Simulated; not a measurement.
```
CELL_PARAMETERS angstrom
0.00000 3.31131 -3.31131
3.31131 0.00000 0.00000
0.00000 -6.89845 -6.34678
ATOMIC_POSITIONS crystal
Ag 0.21876 0.50000 0.12500
Ag 0.71876 0.00000 0.12500
Ag 0.78124 0.50000 0.87500
Ag 0.28124 0.00000 0.87500
Ag 0.26041 0.50000 0.62500
Ag 0.76041 0.00000 0.62500
Ag 0.73959 0.50000 0.37500
Ag 0.23959 0.00000 0.37500
```

Space group C2/m; a cell that goes back to a database of computed crystals (as listed there, or changed since), not necessarily the ambient phase; computed pressure about −7 GPa in this cell.

The calculation used DFT PBEsol, scalar-relativistic, plane waves, PAW.

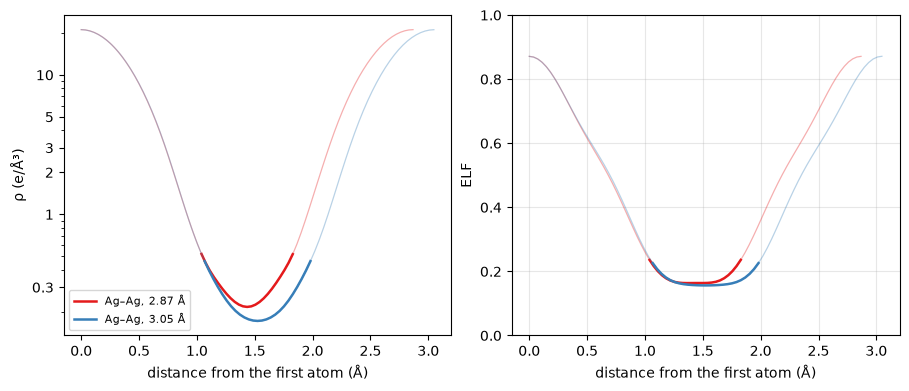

Ag. Valence electron density and electron localisation function along straight lines between neighbouring atoms. Thin, pale parts lie inside the atomic spheres.

The density is the valence pseudo-density of a PAW calculation; it isn't the true density close to the nuclei.

Q: What can be read from the curves?

A: Ag–Ag (2.87 Å): the density is about 0.22 e/Å³ at the midpoint; the ELF is about 0.15 at the midpoint; no localised pair shows between them.
Ag–Ag (3.05 Å): ρ at the midpoint is about 0.17 e/Å³; the ELF is about 0.15 at the midpoint; no localised pair shows between them.

The PBEsol single point behind this (4 atoms in its input) needed 30 s of wall time on 2 threads of Arm Neoverse V2, with a peak memory of 0.95 GiB. Command: `dft run input.yaml --threads 2 --pin off --max-ram 5120MiB --backend cpu --events-out ev --progress --plain --runs-dir out`. The host was shared, so the time is rough. The program was a development build.
